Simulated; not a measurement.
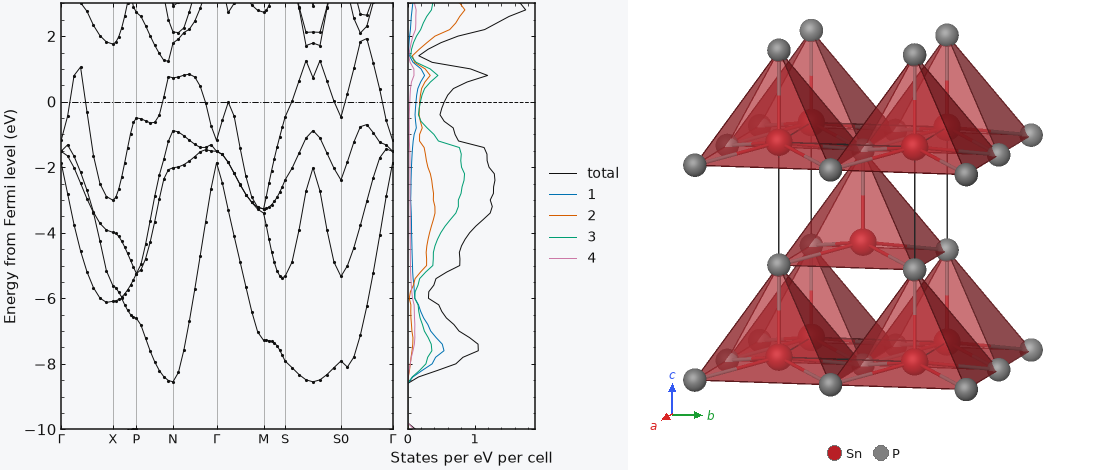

Band structure and density of states, beside the structure. Energies are counted from the Fermi level. The path runs straight from each named point to the next. The partial curves are projected on atomic shells.

Structure: SnP, space group I4mm (No. 107), 2 atoms in the cell.

DFT, PBE, all-electron LAPW, scalar-relativistic, no spin polarisation, 11×11×13 k mesh, Fermi-Dirac smearing of 0.05 eV.

> Assign each number in the legend. The candidates: P 3p, P 3s, Sn 5p, Sn 5s.

1 is Sn 5s; 2 is Sn 5p; 3 is P 3p; 4 is P 3s.

> Does this material conduct, going by its bands?

A metal: 1 band crosses the Fermi level along this path.

The atoms aren't at rest in this cell (largest force 0.4 eV/Å), so the relaxed material can differ.

Cost: the run behind this (2 atoms in its input) took 5.1 min of wall time on one thread (processor not recorded). The program was a development build.
